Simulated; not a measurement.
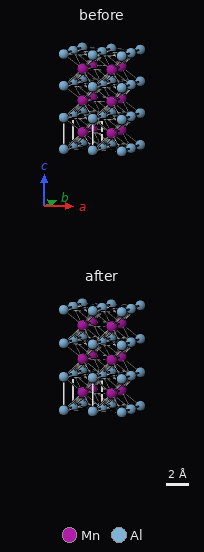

The structure of crystalline MnAl (set up in P4/mmm) before (top) and after (bottom) a relaxation, at one scale.

Style: ball-and-stick. Shown: the cell of the calculation, repeated 2 × 2 × 3 with one cell outlined, slightly off an axis.

Case: biaxial strain in the a-b plane of -3.0 %; c and atoms relaxed.

All numbers below come from DFT PBEsol, scalar-relativistic, plane waves, PAW.

Input
```yaml
crystal:
  lattice:
    - [2.8268037199, 0.0, 0.0]
    - [0.0, 2.8268037199, 0.0]
    - [0.0, 0.0, 2.9666867906]
  atoms:
    - { symbol: Mn, position: [0.5, 0.5, 0.5], spin: 1.99 }
    - { symbol: Al, position: [0.0, 0.0, 0.0] }
basis:
  ecutwfc: 420
kpoints:
  mp_grid: { grid: [14, 14, 14] }
hamiltonian:
  xc: pbesol
scf:
  occupations: { method: gaussian, width: 0.1 }
output:
  forces: true
  stress: true
  eigenvalues: true
  populations: true
magnetization:
  spin_polarized: true
relax:
  adjacent_minimum: "off"
  f_tol: 0.008
  max_steps: 40
  cell: { stress_tol: 0.05, fix: [a, b, gamma] }
```

> Summarise the run.

The run was cut off at its time limit before the relaxation converged, so the last structure is only a point on the way. No atom moves by more than 0.005 Å relative to the cell. The volume changes by +5.4 %, with a = b unchanged at 2.827 Å, c 2.967 → 3.128 Å (+5.4 %). Some distances before and after: Mn1–Al2 2.489 → 2.538 Å. The space group stays P4/mmm (No. 123). The energy falls by 15.8 meV per atom in 3 geometry steps. All forces vanish by symmetry, so only the cell relaxes. Pressure: 7.81 GPa at the start and −0.20 GPa at the end. The run took about 120 core-seconds on a shared host.
